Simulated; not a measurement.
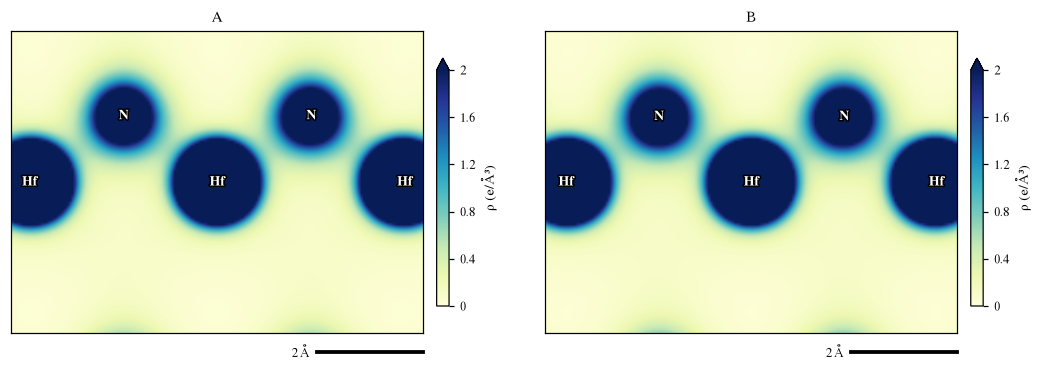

HfN. The valence electron density of two cells that differ in size, on the (011̄) plane of each (indices in the axes of the calculation cell), at one length scale and on one colour scale; one has 15.1 and the other 15.7 Å³ an atom.

These are results of Kohn-Sham DFT of a periodic cell, LDA, built-in PAW, not measurements.

Core electrons are frozen (PAW), and the valence fields are smoothed inside the atomic spheres.

> Which panel shows the smaller cell, and what does the compression change?

Panel B is the smaller cell, by 4 % in volume. From the larger cell to the smaller, Hf–N goes from 2.17 to 2.14 Å, and the density at its midpoint from 0.68 to 0.72 e/Å³; the pressure goes from −19 to −13 GPa.

Cost: of two timed runs behind this (LDA single point; inputs of 2 atoms), the shorter needed 2 s of wall time and the longer 2.1 s, on 2 threads of Arm Neoverse V1. The hosts were shared with other jobs. The program was a development build.
